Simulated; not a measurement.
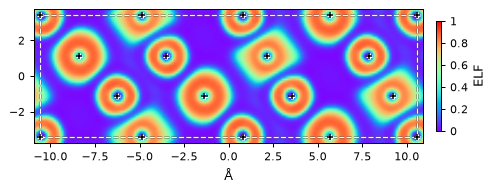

The ELF on a plane through atoms (crosses mark nuclei in the plane).

Method: DFT, PBEsol, PAW with the program's default frozen-core files, scalar-relativistic.

Candidates:
A. Sr2NCl, a = 3.94 Å, b = 3.94 Å, c = 21.17 Å, α = 90.00°, β = 90.00°, γ = 120.00°. Space group R-3m; computed pressure about −3 GPa in this cell.
B. TiSe, a = 3.63 Å, b = 3.63 Å, c = 6.22 Å, α = 90.00°, β = 90.00°, γ = 120.00°. Space group P6₃/mmc; changed on purpose from its base cell (equal xx and yy strain of +2 %, PAW files); computed pressure about −5 GPa in this cell; computed without spin polarisation.

> Which system is this?

Candidate A: Sr2NCl on the (110) plane of the conventional cell, which holds Sr, N and Cl. Sr–N (2.65 Å): the ELF is about 0.10 at the midpoint: a closed-shell, largely ionic contact. Sr–Cl (3.14 Å): the ELF is about 0.10 at the midpoint (an ionic contact with no shared pair).

Cost: of two timed runs behind this (inputs of 4 atoms), the shorter needed 5.2 s of wall time and the longer 6.4 s, on one thread of AMD EPYC 9R45 (Zen 5) or Intel Xeon 6975P-C (Granite Rapids). The hosts were shared with other jobs. The program was a development build.
